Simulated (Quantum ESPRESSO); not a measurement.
## Projected density-of-states run of Re

The run: projected density-of-states run of Re (1 atom in the cell). Method and program: Kohn-Sham DFT of a periodic cell, PW91, PseudoDojo 0.4.1 SR LDA stringent, no spin polarisation (Quantum ESPRESSO 7.5).

The structure derives from an entry of the Crystallography Open Database.

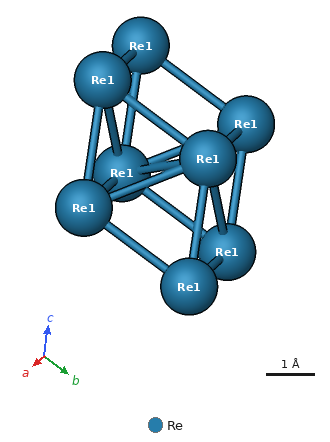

The structure (ball-and-stick view of the reduced cell, seen slightly off an axis; atoms are numbered from 1 in the order of the input). An atom can appear more than once, as a periodic image. Near neighbours in the periodic cell (some may lie outside the picture): Re has 12 Re at 2.76 to 2.85 Å.

## Input file
```
&CONTROL
  calculation = 'scf'
  prefix = 'pwscf'
  outdir = './tmp'
  pseudo_dir = './pseudo'
  tprnfor = .true.
  tstress = .true.
  disk_io = 'low'
/
&SYSTEM
  ibrav = 0
  nat = 1
  ntyp = 1
  ecutwfc = 72
  nbnd = 13
  input_dft = 'pw91'
  occupations = 'smearing'
  smearing = 'fd'
  degauss = 0.00999582
/
&ELECTRONS
  conv_thr = 1d-07
  electron_maxstep = 120
  mixing_beta = 0.5
/
ATOMIC_SPECIES
Re   186.2070 Re.upf
CELL_PARAMETERS angstrom
  -0.0146933100    1.9316832600    2.0038950800
   1.9591067700   -0.0023587400    1.9915605000
   1.9810694800    1.9413114100   -0.0243214500
ATOMIC_POSITIONS crystal
Re     0.0000000000    0.0000000000    0.0000000000
K_POINTS automatic
11 12 11 0 0 0
```

## File nscf.in
```
&CONTROL
  calculation = 'nscf'
  prefix = 'pwscf'
  outdir = './tmp'
  pseudo_dir = './pseudo'
  disk_io = 'low'
/
&SYSTEM
  ibrav = 0
  nat = 1
  ntyp = 1
  ecutwfc = 72
  nbnd = 13
  input_dft = 'pw91'
  occupations = 'tetrahedra_opt'
/
&ELECTRONS
  conv_thr = 1d-08
  electron_maxstep = 120
  mixing_beta = 0.5
/
ATOMIC_SPECIES
Re   186.2070 Re.upf
CELL_PARAMETERS angstrom
  -0.0146933100    1.9316832600    2.0038950800
   1.9591067700   -0.0023587400    1.9915605000
   1.9810694800    1.9413114100   -0.0243214500
ATOMIC_POSITIONS crystal
Re     0.0000000000    0.0000000000    0.0000000000
K_POINTS automatic
17 18 17 0 0 0
```

## File projwfc.in
```
&PROJWFC
  prefix = 'pwscf'
  outdir = './tmp'
  filpdos = 'p'
  Emin = 8
  Emax = 33
  DeltaE = 0.05
/
```

Run on 1 thread of AMD EPYC (Zen 5), 16 GiB of memory available, shared host.

Launch command:
```bash
OMP_NUM_THREADS=1 pw.x -in pw.in > pw.out
OMP_NUM_THREADS=1 pw.x -in nscf.in > nscf.out
OMP_NUM_THREADS=1 projwfc.x -in projwfc.in > projwfc.out
```

## Log
```
This program is part of the open-source Quantum ESPRESSO suite
     for quantum simulation of materials; please cite
         "P. Giannozzi et al., J. Phys.:Condens. Matter 21 395502 (2009);
         "P. Giannozzi et al., J. Phys.:Condens. Matter 29 465901 (2017);
         "P. Giannozzi et al., J. Chem. Phys. 152 154105 (2020);
          URL
     in publications or presentations arising from this work. More details at

     IMPORTANT: XC functional enforced from input :
     Exchange-correlation= PW91
                           (   1   4   2   2   0   0   0)
     Any further DFT definition will be discarded
     Please, verify this is what you really want

     Message from routine setup:
     using ibrav=0 with symmetry is DISCOURAGED, use correct ibrav instead

     G-vector sticks info
     --------------------
     sticks:   dense  smooth     PW     G-vecs:    dense   smooth      PW
     Sum         553     553    187                 8599     8599    1681

     Using Slab Decomposition

     bravais-lattice index     =            0
     lattice parameter (alat)  =       5.2598  a.u.
     unit-cell volume          =     103.9298 (a.u.)^3
     number of atoms/cell      =            1
     number of atomic types    =            1
     number of electrons       =        15.00
     number of Kohn-Sham states=           13
     kinetic-energy cutoff     =      72.0000  Ry
     charge density cutoff     =     288.0000  Ry
     scf convergence threshold =      1.0E-07
     mixing beta               =       0.5000
     number of iterations used =            8  plain     mixing
     Exchange-correlation= PW91
                           (   1   4   2   2   0   0   0)

     celldm(1)=   5.259828  celldm(2)=   0.000000  celldm(3)=   0.000000
     celldm(4)=   0.000000  celldm(5)=   0.000000  celldm(6)=   0.000000

     crystal axes: (cart. coord. in units of alat)
               a(1) = (  -0.005279   0.694006   0.719950 )
               a(2) = (   0.703859  -0.000847   0.715518 )
               a(3) = (   0.711749   0.697465  -0.008738 )

     reciprocal axes: (cart. coord. in units 2 pi/alat)
               b(1) = ( -0.698734  0.721666  0.688202 )
               b(2) = (  0.711563 -0.717406  0.696771 )
               b(3) = (  0.696133  0.714805 -0.683942 )

     PseudoPot. # 1 for Re read from file:
     Re.upf
     Pseudo is Norm-conserving + core correction, Zval = 15.0
     Generated using ONCVPSP code by D. R. Hamann
     Using radial grid of 1346 points,  8 beta functions with:
                l(1) =   0
                l(2) =   0
                l(3) =   1
                l(4) =   1
                l(5) =   2
                l(6) =   2
                l(7) =   3
                l(8) =   3

     atomic species   valence    mass     pseudopotential
     Re               15.00   186.20700     Re( 1.00)

      2 Sym. Ops., with inversion, found

   Cartesian axes

     site n.     atom                  positions (alat units)
         1        Re     tau(   1) = (   0.0000000   0.0000000   0.0000000  )

     number of k points=   727  Fermi-Dirac smearing, width (Ry)=  0.0100

     Number of k-points >= 100: set verbosity='high' to print them.

     Dense  grid:     8599 G-vectors     FFT dimensions: (  30,  30,  30)

     Initial potential from superposition of free atoms

     starting charge      14.9997, renormalised to      15.0000
     Starting wfcs are   10 randomized atomic wfcs +    3 random wfcs

     Self-consistent Calculation

     iteration #  1     ecut=    72.00 Ry     beta= 0.50
     Davidson diagonalization with overlap
     ethr =  1.00E-02,  avg # of iterations =  4.7

     Threshold (ethr) on eigenvalues was too large:
     Diagonalizing with lowered threshold

     Davidson diagonalization with overlap
     ethr =  1.76E-04,  avg # of iterations =  2.6

     total energy              =    -174.16872496 Ry
     estimated scf accuracy    <       0.02685558 Ry

     iteration #  2     ecut=    72.00 Ry     beta= 0.50
     Davidson diagonalization with overlap
     ethr =  1.79E-04,  avg # of iterations =  2.0

     total energy              =    -174.17175415 Ry
     estimated scf accuracy    <       0.00159374 Ry

     iteration #  3     ecut=    72.00 Ry     beta= 0.50
     Davidson diagonalization with overlap
     ethr =  1.06E-05,  avg # of iterations =  2.2

     total energy              =    -174.17181887 Ry
     estimated scf accuracy    <       0.00019847 Ry

     iteration #  4     ecut=    72.00 Ry     beta= 0.50
     Davidson diagonalization with overlap
     ethr =  1.32E-06,  avg # of iterations =  1.7

     total energy              =    -174.17182669 Ry
     estimated scf accuracy    <       0.00000067 Ry

     iteration #  5     ecut=    72.00 Ry     beta= 0.50
     Davidson diagonalization with overlap
     ethr =  4.45E-09,  avg # of iterations =  3.2

     total energy              =    -174.17182721 Ry
     estimated scf accuracy    <       0.00000014 Ry

     iteration #  6     ecut=    72.00 Ry     beta= 0.50
     Davidson diagonalization with overlap
     ethr =  9.07E-10,  avg # of iterations =  2.0

     End of self-consistent calculation

     Number of k-points >= 100: set verbosity='high' to print the bands.

     the Fermi energy is    23.0507 ev

!    total energy              =    -174.17182723 Ry
     estimated scf accuracy    <          5.3E-09 Ry
     smearing contrib. (-TS)   =      -0.00408301 Ry
     internal energy E=F+TS    =    -174.16774422 Ry

     The total energy is F=E-TS. E is the sum of the following terms:
     one-electron contribution =     -21.06024862 Ry
     hartree contribution      =      19.93133510 Ry
     xc contribution           =     -34.82466561 Ry
     ewald contribution        =    -138.21416509 Ry

     convergence has been achieved in   6 iterations

     Forces acting on atoms (cartesian axes, Ry/au):

     atom    1 type  1   force =     0.00000000    0.00000000    0.00000000

     Total force =     0.000000     Total SCF correction =     0.000000

     Computing stress (Cartesian axis) and pressure

          total   stress  (Ry/bohr**3)                   (kbar)     P=      -95.94
  -0.00064090  -0.00005165   0.00024863          -94.28       -7.60       36.57
  -0.00005165  -0.00034737   0.00007952           -7.60      -51.10       11.70
   0.00024863   0.00007952  -0.00096834           36.57       11.70     -142.45

=------------------------------------------------------------------------------=
   JOB DONE.
=------------------------------------------------------------------------------=
```

## File projwfc.out
```
This program is part of the open-source Quantum ESPRESSO suite
     for quantum simulation of materials; please cite
         "P. Giannozzi et al., J. Phys.:Condens. Matter 21 395502 (2009);
         "P. Giannozzi et al., J. Phys.:Condens. Matter 29 465901 (2017);
         "P. Giannozzi et al., J. Chem. Phys. 152 154105 (2020);
          URL
     in publications or presentations arising from this work. More details at

     ./tmp/pwscf.save/

     IMPORTANT: XC functional enforced from input :
     Exchange-correlation= PW91
                           (   1   4   2   2   0   0   0)
     Any further DFT definition will be discarded
     Please, verify this is what you really want

     G-vector sticks info
     --------------------
     sticks:   dense  smooth     PW     G-vecs:    dense   smooth      PW
     Sum         553     553    187                 8599     8599    1695

     Using Slab Decomposition

     Optimized tetrahedron method (read from file)
     [opt_tetra]  Optimized tetrahedron method is used.

     Calling projwave ....

  Problem Sizes
  natomwfc =           10
  nbnd     =           13
  nkstot   =         2602
  npwx     =         1089
  nkb      =           32

     Atomic states used for projection
     (read from pseudopotential files):

     state #   1: atom   1 (Re ), wfc  1 (l=0 m= 1)
     state #   2: atom   1 (Re ), wfc  2 (l=1 m= 1)
     state #   3: atom   1 (Re ), wfc  2 (l=1 m= 2)
     state #   4: atom   1 (Re ), wfc  2 (l=1 m= 3)
     state #   5: atom   1 (Re ), wfc  3 (l=2 m= 1)
     state #   6: atom   1 (Re ), wfc  3 (l=2 m= 2)
     state #   7: atom   1 (Re ), wfc  3 (l=2 m= 3)
     state #   8: atom   1 (Re ), wfc  3 (l=2 m= 4)
     state #   9: atom   1 (Re ), wfc  3 (l=2 m= 5)
     state #  10: atom   1 (Re ), wfc  4 (l=0 m= 1)

[... projections at each k point ...]
Lowdin Charges:

     Atom #   1: total charge =  14.8368, s =  2.9188,
     Atom #   1: total charge =  14.8368, p =  5.9937, pz=  1.9981, px=  1.9979, py=  1.9977,
     Atom #   1: total charge =  14.8368, d =  5.9242, dz2=  1.0971, dxz=  1.2342, dyz=  1.2482, dx2-y2=  1.0858, dxy=  1.2591,
     Spilling Parameter:   0.0109

=------------------------------------------------------------------------------=
   JOB DONE.
=------------------------------------------------------------------------------=
```

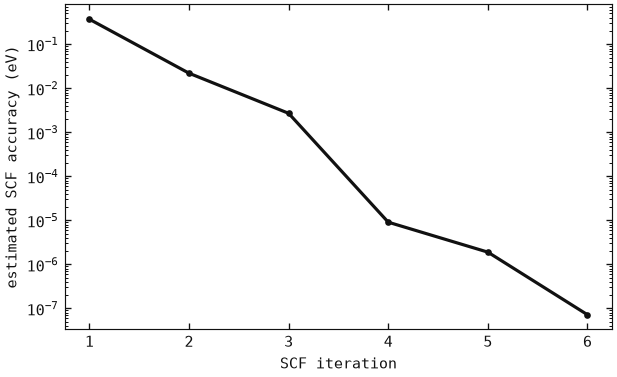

Convergence of the self-consistent field: estimated SCF accuracy against the iteration. The field takes 6 iterations in all.

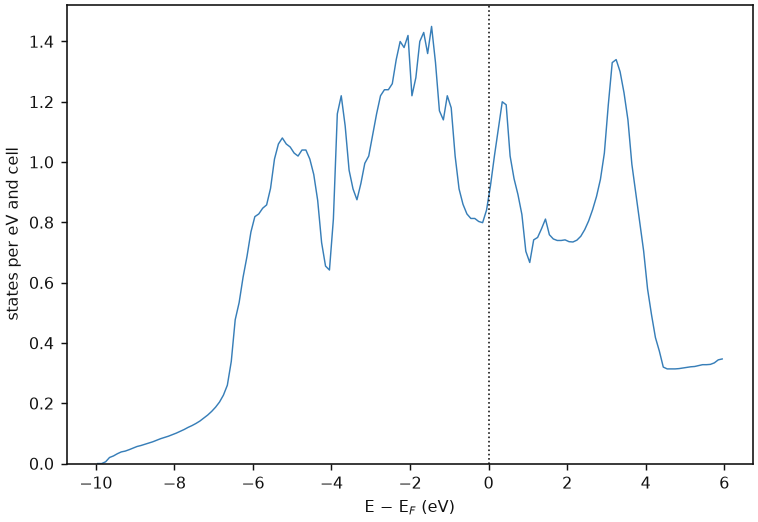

Density of states from the levels on the mesh of the run, whose fine structure reflects that mesh, with energies from the Fermi level of the run. At the top of the window the curve may fall because the computed bands end.

## Summary

```csv
quantity,value
outcome,converged
space group (tolerance 0.01 Å),P-1 (2)
electrons treated,15
free energy,−2369.7284 eV
Fermi energy,23.051 eV
gap on the k-point mesh,none (metallic)
pressure,−9.59 GPa
largest force (length of the vector),under 0.001 eV/Å
wall time,2.4 min
peak memory,0.6 GiB
```

## Notes

Settings chosen away from the usual ones: conv_thr set to 1e-07. Further notes kept with the run: potentials made for another functional. Points of doubt noted for this run: potentials made for another functional. Spin–orbit coupling is left out, which matters for Re.
